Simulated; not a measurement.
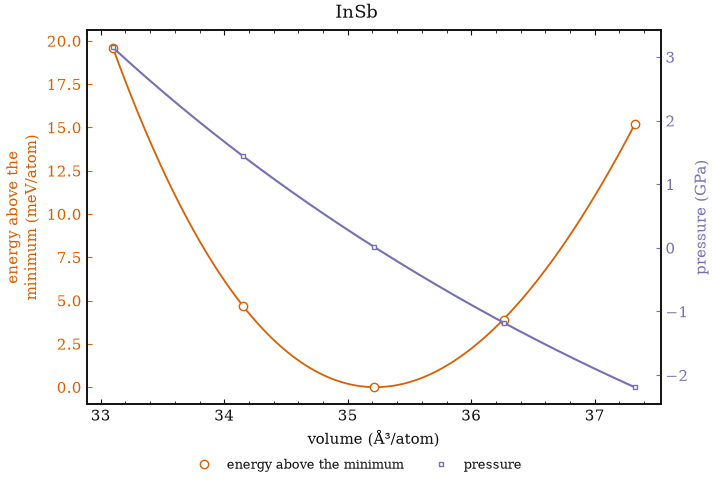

Calculation: third-order Birch-Murnaghan fit to density functional energies at scaled volumes of the given relaxed cell, shape and atoms relaxed at each volume (as far as symmetry leaves them free); energies count from the fitted minimum; plane waves with PAW datasets, Γ-centred k mesh. Level: r2SCAN, no spin polarisation.

```json
{"setting": "wave cutoff", "value": "500 eV"}
{"setting": "k mesh", "value": "12×12×12"}
{"setting": "occupations", "value": "Gaussian"}
{"setting": "smearing width", "value": "0.1 eV"}
```

Cell as given: a = 4.635 Å, b = 4.635 Å, c = 4.635 Å, α = 60.00°, β = 60.00°, γ = 60.00°; 2 atoms.

Figure. Energy above the minimum and pressure against volume for InSb, space group F-43m (No. 216).

A third-order Birch–Murnaghan fit gives V0 = 35.22 Å³/atom, B0 = 43.4 GPa and B′ = 4.8. The energy above the minimum is 19.6 meV/atom at volume 33.097 Å³/atom and 15.2 meV/atom at 37.322 Å³/atom; the lowest computed point is at volume 35.209 Å³/atom (0.0 meV/atom), and no other minimum shows. The pressure falls from 3.15 GPa at volume 33.097 Å³/atom to −2.19 GPa at 37.322 Å³/atom, and changes sign near 35.2 Å³/atom.

Caveats: a crossing between the sampled k points may be missed; the gap is small or closes, and spin-orbit coupling could change it.

Wall-clock times with 2 atoms in the input, where recorded: r2SCAN single point (4 runs), 19 to 20 s each on one thread of Arm Neoverse V1; r2SCAN cell relaxation, 21 s on one thread of Intel Xeon 6975P-C (Granite Rapids). Each time covers all that its run computed. The hosts were shared with other jobs. The program was a development build.
